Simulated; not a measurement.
CdIn$_{2}$O$_{4}$

CdIn$_{2}$O$_{4}$, 56 atoms, a = 9.11 Å, b = 9.11 Å, c = 9.11 Å, α = 90.00°, β = 90.00°, γ = 90.00°.

Space group Fd-3m; not relaxed (largest force 0.8 eV/Å); computed pressure about 9 GPa in this cell.

These are results of DFT, PAW plane waves, PBE, not measurements.

Question: What can the converged electron localisation function tell about the bonding?

Answer: Cd–O (2.13 Å): the ELF peaks at about 0.85 in the valence shell of O, 0.6 Å from its nucleus, and drops to about 0.10 between the two atoms; no shared electron pair shows on this line.
In–O (2.19 Å): the ELF peaks at about 0.80 in the valence shell of O, 0.6 Å from its nucleus, and is about 0.15 at the midpoint: no shared electron pair shows on this line.

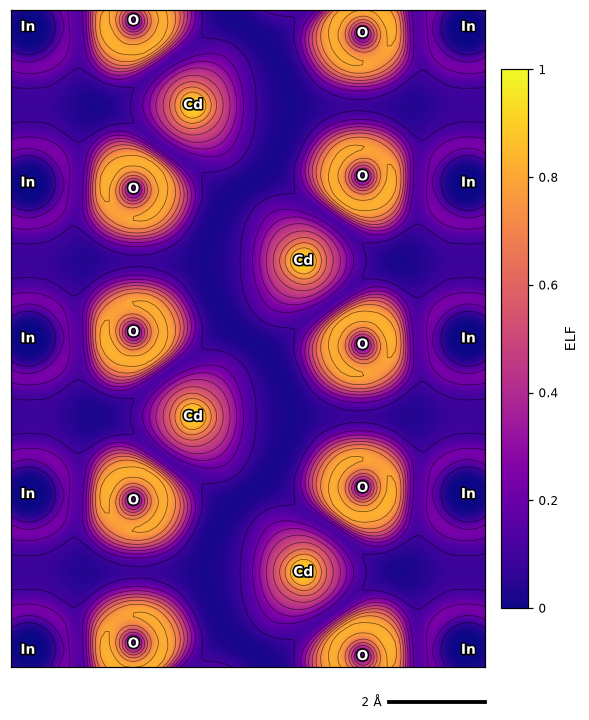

Computed electron localisation function on the (011) plane of the conventional cell. 

Core electrons are frozen (PAW), and the valence fields are smoothed inside the atomic spheres.

Timing: the run behind this (14 atoms in its input) took 2.5 min of wall time on one thread (processor not recorded). The program was a development build.
